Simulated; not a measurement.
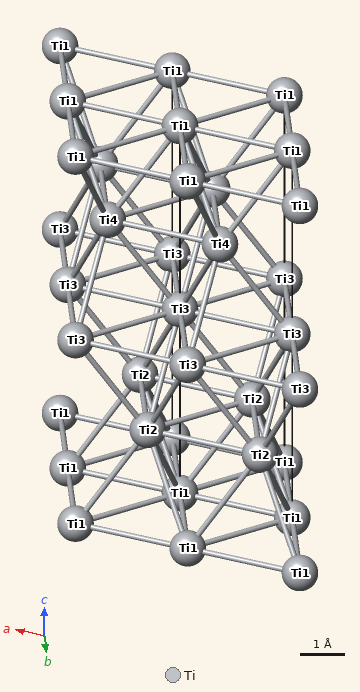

Reference structure: a symmetric starting cell of Ti (made from another compound by putting Ti in place of Cu). The picture is a ball-and-stick view of the cell of the calculation, repeated 2 × 2 × 1 with one cell outlined, seen from a free direction.

Computed with DFT PBEsol, scalar-relativistic, plane waves, PAW. Settings: plane-wave cutoff 420 eV; k-point mesh 18 × 18 × 6; occupations gaussian; smearing width 0.1 eV; no spin polarisation.

The variant: All lengths are scaled by −1.9 % (volume −5.5 %), the atoms keeping their fractional coordinates. No relaxation follows. The starting cell wasn't computed here and needn't be at equilibrium, so the pressure needn't be due to the change alone.

Predict the response.

Answer. Some distances before and after: Ti–Ti 2.852 → 2.799 Å. The space group stays P6_3/mmc (No. 194). The pressure is 10.6 GPa (not all of it need come from the change, since the unchanged cell can be under pressure at this level too). The principal stresses (compression positive) are 9.1 GPa along c and 11.4 GPa across it. All forces vanish by symmetry.

Drawn alike, the variant:

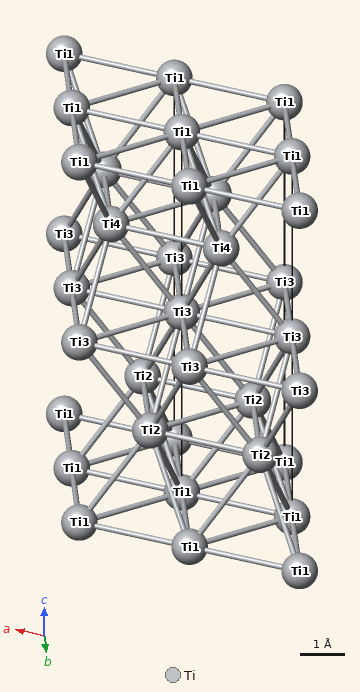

Cost: the PBEsol single point behind this (4 atoms in its input) needed 5.7 s on one thread (processor not recorded). Launch command: `dft run input.yaml --threads 1 --pin off --max-ram 1331MiB --backend cpu --events-out ev --progress --plain --runs-dir out`. The program was a development build.
